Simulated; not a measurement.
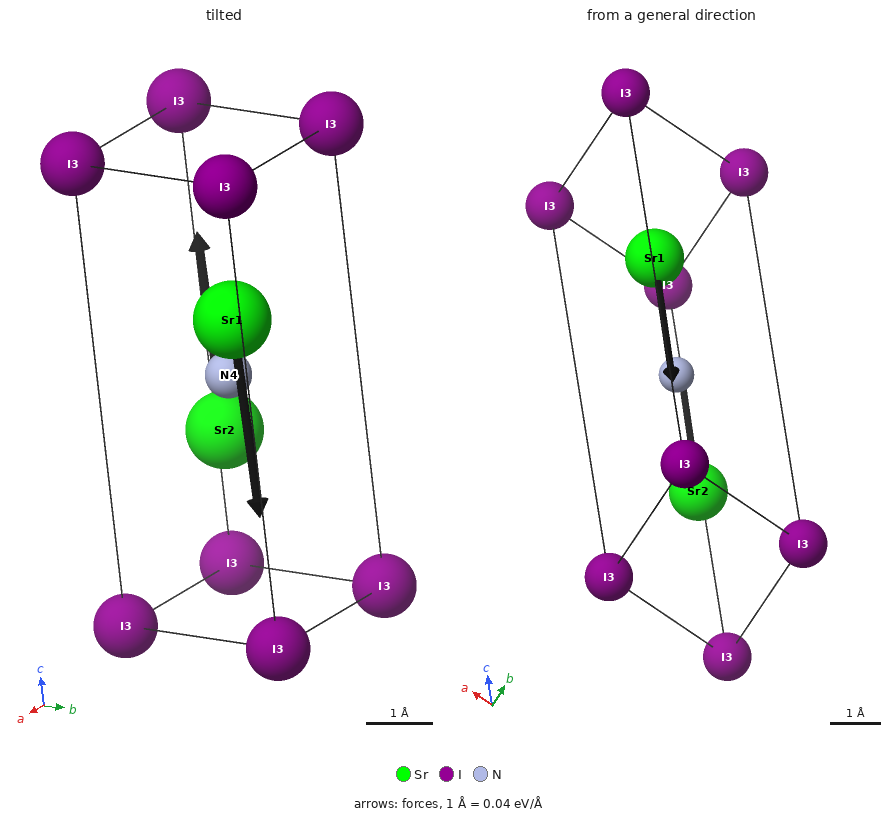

The figure gives a spheres-only picture of the atoms, viewed slightly off an axis and from a general direction. The cell (the run's own, in a reduced setting) is drawn as a box. The arrows are the computed forces on the atoms.

System: Sr2IN. Level of theory and settings: unnamed code, DFT, HSE06, plane waves, PAW, wavefunction cutoff 420 eV, k-points about 0.46 Å⁻¹ apart, no spin polarisation.

Q: Are the atoms in equilibrium?

A: No. The atoms still feel forces of up to about 0.1 eV/Å, above a usual threshold of 0.01 to 0.03 eV/Å.

Q: Which atom has the biggest force on it?

A: Sr1 and Sr2, about 0.1 eV/Å.

The cell started as a structure as deposited in the Crystallography Open Database. Earlier steps of the study may have refined or changed the cell and positions. A calculation with the program used it as input.

The HSE06 single point behind this (4 atoms in its input) took 24 s of wall time on 4 threads (processor not recorded). Launch command: `dft run input.yaml --threads 4 --pin off --max-ram 3686MiB --backend cpu --events-out ev --progress --plain --runs-dir out`. The program was a development build.
